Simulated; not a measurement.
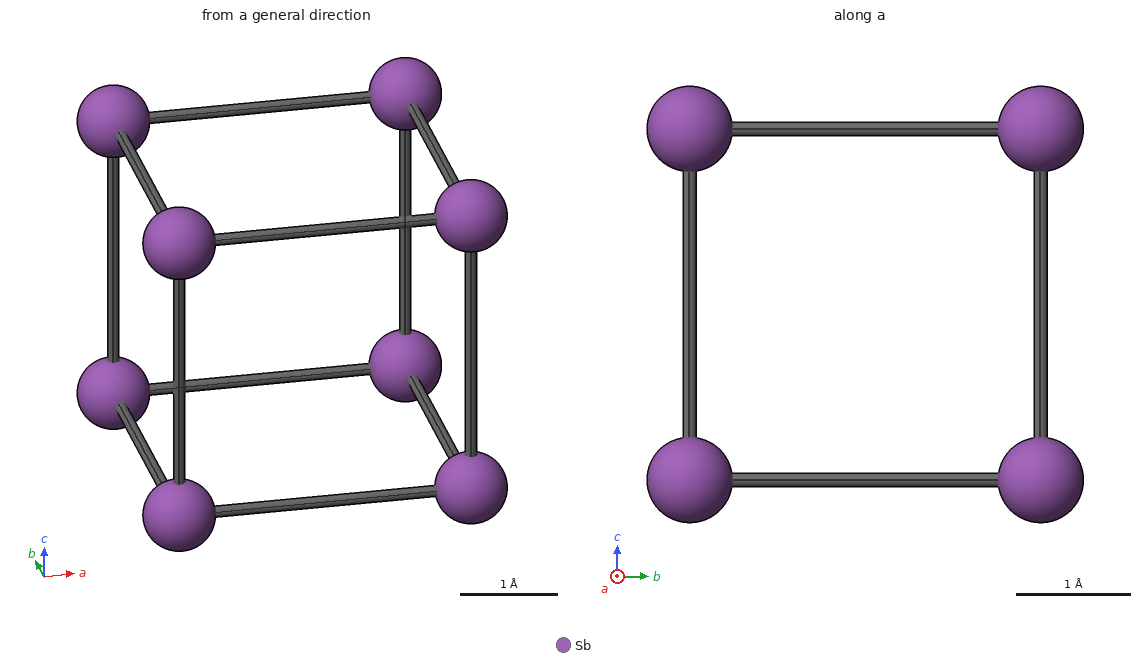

Ball-and-stick representation of a periodic structure, projected from a general direction and along the a axis. The box is the conventional unit cell; atoms on or close to its faces, edges and corners are drawn wherever they repeat.

Cell parameters: a = 3.095 Å, b = 3.095 Å, c = 3.095 Å, α = 90.00°, β = 90.00°, γ = 90.00°.

How many atoms are there in one cell?

Answer. 1 (antimony), counting shared atoms by their share.

What is the Hermann-Mauguin symbol of the space group?

Answer. Pm-3m (No. 221), with Sb on 1a.

What is the name of this structure type?

Answer. Simple cubic (α-Po type).

Describe the connectivity.

Answer. The bonds build a three-dimensional framework.

Origin of the cell: a structure as deposited in the Crystallography Open Database. The cell was then strained or its atoms displaced on purpose. An electronic-structure calculation with the program was run on it.

Time and hardware: the run behind this took 3 s on one thread of Arm Neoverse V1, with a peak memory of 0.33 GiB. Command: `dft run input.yaml --threads 1 --pin off --max-ram 3072MiB --backend cpu --events-out ev --progress --plain --runs-dir out`. The host was shared, and the program was a development build.
